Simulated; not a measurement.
**A series of single points on YHg**

System: YHg (2 atoms in the cell).
Method: DFT PBEsol, scalar-relativistic, plane waves, PAW, no spin polarisation.

The 7 runs differ only in the geometry, by a shift of atoms along one path in a fixed cell. The shift s is measured from run 4: Y1 moves along the Cartesian direction (0.00, 0.00, 1.00). The structure derives from an entry of the Crystallography Open Database.

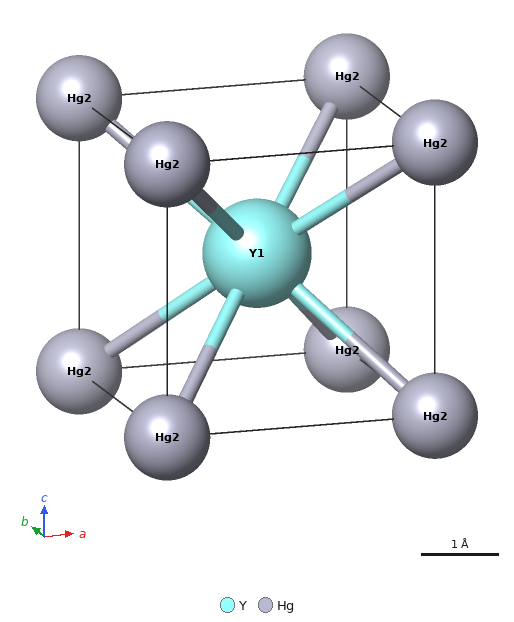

Figure 1. The structure of run 4 (ball-and-stick view of the cell of the calculation, seen slightly off an axis; atoms are numbered from 1 in the order of the input). An atom can appear more than once, as a periodic image.

## Input of run 4
```yaml
crystal:
  lattice:
    - [3.682, 0.0, 0.0]
    - [0.0, 3.682, 0.0]
    - [0.0, 0.0, 3.682]
  atoms:
    - { symbol: "Y", position: [0.5, 0.5, 0.5135795763] }
    - { symbol: Hg, position: [0.0, 0.0, 0.0] }
basis:
  ecutwfc: 420
kpoints:
  mp_grid: { grid: [14, 14, 14] }
hamiltonian:
  xc: pbesol
scf:
  occupations: { method: gaussian, width: 0.15 }
output:
  forces: true
  stress: true
  eigenvalues: true
```

Command:
```bash
dft run input.yaml --threads 1 --pin off --max-ram 2560MiB --backend cpu --events-out ev --progress --plain --runs-dir out
```

Run 6 differs from it as follows:
```diff
-    - { symbol: "Y", position: [0.5, 0.5, 0.5135795763] }
+    - { symbol: "Y", position: [0.5, 0.5, 0.540738729] }
```

## Results, with one run withheld

```tsv
run	shift s of Y1 (Å)	free energy per atom, from the lowest run given (meV)	pressure (GPa)	force along the path (eV/Å)
1	−0.2500	21.08	−0.28	0.426
2	−0.1500	5.04	−0.79	0.215
3	−0.0250	0.00	−0.96	−0.054
4	0.0000	1.01	−0.92	−0.108
5	0.0250	2.69	−0.87	−0.161
6	0.1000	?	?	?
7	0.1250	16.09	−0.43	−0.373
```

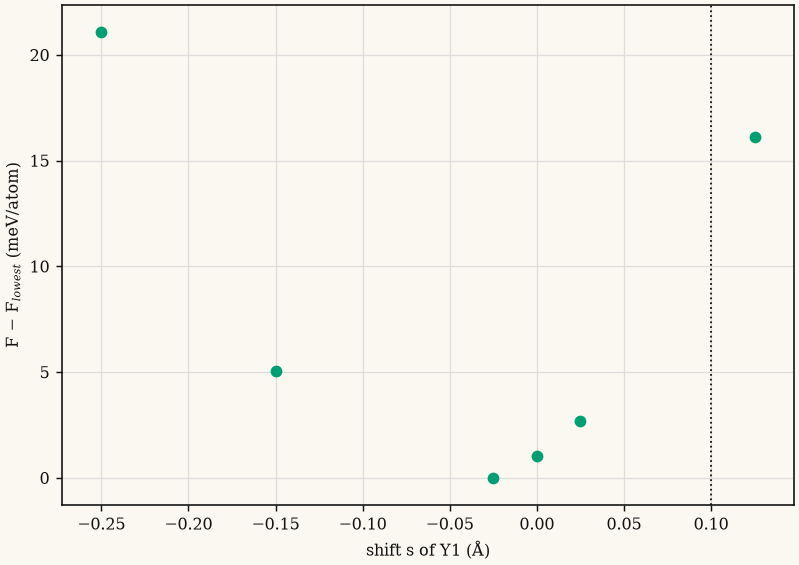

Figure 2. Free energy per atom of the runs given; the dotted line marks run 6.

Fit the runs given and predict run 6.

A cubic polynomial in the coordinate, fitted to the 6 runs given, misses them by at most 0.01 meV per atom. With x = s + 0.0458, it reads F = −0.31555 + 4.3963 x + 535.75 x² + 5.3322 x³ (meV per atom). At run 6 it gives 11.73 meV per atom, and the run itself gives 11.75. The slope of the fit gives a force −dF/ds of −0.322 eV/Å along the path (summed over the atoms that move), and the printed forces give −0.321 eV/Å. The fit has its minimum at s = −0.0499 Å.

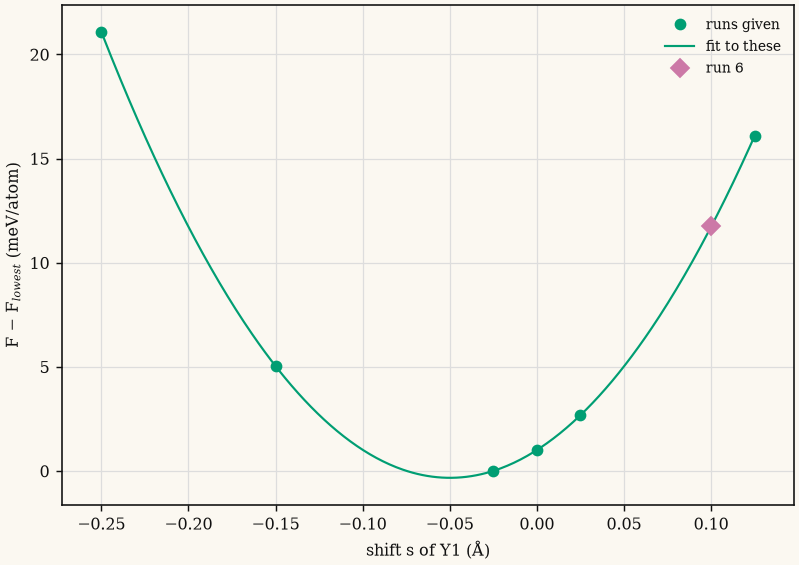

Figure 3. The fit and the withheld run.

## Output, shortened to warnings, some set-up lines, iterations and results (run 6)
```
Basis set: ecut = 420 eV, 949 PW (Γ), exchange–correlation on 50×50×50 points (8 copies of the dense FFT grid, shifted against one another)
Symmetry: 8 space group operations
k-points: 288 of 2744 (time reversal used)
Initial density: superposition of atomic densities (neutral atoms: chi_scale 0, normalization atom), corrected by the library's trained network
[...]
SCF iter   1: F=—  HF=-17464.294662 eV  |F-HF|=—  |Δ(HF+E_count)|=         —  Δρ=3.53e-3  dr2=6.02e-3  ethr=1.77e-3  ⟨swp⟩=4.9  Hψ=22607  notcnv=0
SCF iter   2: F=—  HF=-17464.294211 eV  |F-HF|=—  |Δ(HF+E_count)|=   4.51e-4  Δρ=1.69e-3  dr2=1.38e-3  ethr=1.94e-5  ⟨swp⟩=2.1  Hψ=9843  notcnv=0
SCF iter   3: F=—  HF=-17464.293770 eV  |F-HF|=—  |Δ(HF+E_count)|=   4.42e-4  Δρ=4.75e-4  dr2=1.21e-4  ethr=4.46e-6  ⟨swp⟩=2.1  Hψ=7852  notcnv=0
SCF iter   4: F=—  HF=-17464.293743 eV  |F-HF|=—  |Δ(HF+E_count)|=   2.70e-5  Δρ=9.29e-5  dr2=3.15e-6  ethr=3.92e-7  ⟨swp⟩=2.4  Hψ=8830  notcnv=0
SCF iter   5: F=—  HF=-17464.293744 eV  |F-HF|=—  |Δ(HF+E_count)|=   1.55e-6  Δρ=1.87e-5  dr2=2.06e-7  ethr=1.02e-8  ⟨swp⟩=2.8  Hψ=8921  notcnv=0
SCF iter   6: F=-17464.293744 eV  HF=-17464.293744 eV  |F-HF|=2.04e-9  |Δ(HF+E_count)|=   1.36e-8  Δρ=3.99e-6  dr2=6.92e-9  ethr=3.23e-10  ⟨swp⟩=4.3  Hψ=18982  notcnv=0
SCF 1 converged in 6 iterations: F = -17464.293744 eV  dr2 = 6.92e-9
SCF converged after 6 iterations
Free energy (F): -17464.293744 eV
Harris-Foulkes:  -17464.293744 eV  (|F-HF|=2.04e-9)
Internal energy: -17464.270621 eV  (E = F + TS)
E sigma→0 (E₀):  -17464.282183 eV
Entropy (-TS):   -0.023123 eV (-11.561 meV/atom)
Fermi energy:    13.741471 eV
--- Per-component energies (eV) ---
  E_band       = -500.285686
  E_kinetic    = 909.342152
  E_local      = -3336.378827  (includes V_loc(G=0)·N_el)
  E_nonlocal   = 124.238513
  E_hartree    = 1380.253724
  E_xc         = -392.447429
  E_vxc        = -462.247333  (∫ρ·V_xc dr)
  E_paw        = -12572.211844  (= ΣΔE_a)
  E_vpaw       = -495.745163  (= ΣTr[D̂ρ^β])
  E_aug_tail   = 0.000884  (compensation charges beyond the density's cutoff)
  E_ewald      = -3577.545219
  E_core_change = 0.477424  (= ΣΔE_core)
  E_smearing   = -0.023123  (= −TS)
  E_closure    = 0.000000  (closes the sum)
  Σ components = -17464.293744   (vs F -17464.293744, Δ=0.00e0)
--- Forces (eV/Å), atoms counted from 1 ---
  atom   1  Y     -0.00000000     0.00000000    -0.32104516
  atom   2  Hg    -0.00000000     0.00000000     0.32105479
  max |Σ_I F_I| component: 9.62e-6 eV/Å
--- Stress (GPa, compression-positive) ---
       -0.502748       0.000000      -0.000000
        0.000000      -0.502748       0.000000
       -0.000000       0.000000      -0.714971
  P = ⅓ Tr σ = -0.5735 GPa (-5.735 kbar)
```

Notes: Spin–orbit coupling is left out, which matters for Hg.

Run times: 7 timed runs behind this (PBEsol single point; inputs of 2 atoms) took 36 to 37 s of wall time each (median 36 s), on one thread of Arm Neoverse N1. The hosts were shared, and the program was a development build.
